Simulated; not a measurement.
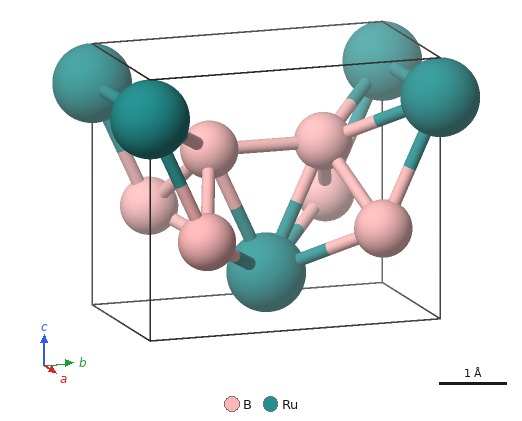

The structure above is drawn in ball-and-stick style and viewed slightly off an axis. Lines trace the edges of the conventional unit cell.

Q: What is the chemical formula?

A: B$_{2}$Ru. The cell holds 4 B, 2 Ru, counting shared atoms by their share.

Q: State the lattice type.

A: Primitive orthorhombic.

Q: Space group?

A: Pmmn (No. 59), with B on 4e and Ru on 2a.

The model was built from a structure as deposited in the Crystallography Open Database. The cell was then strained or its atoms displaced on purpose. The program was used for an electronic-structure calculation on it.

At this level of theory the cell isn't at rest (compressed, at 27 GPa and force components up to 0.8 eV/Å), so its distances can differ from those at equilibrium, the more so the softer the solid.

The PBEsol single point behind this (6 atoms in its input) took 24 s on one thread of Intel Xeon Platinum 8259CL (Skylake/Cascade Lake), with a peak memory of 0.68 GiB. The host was shared with other jobs. The program was a development build.
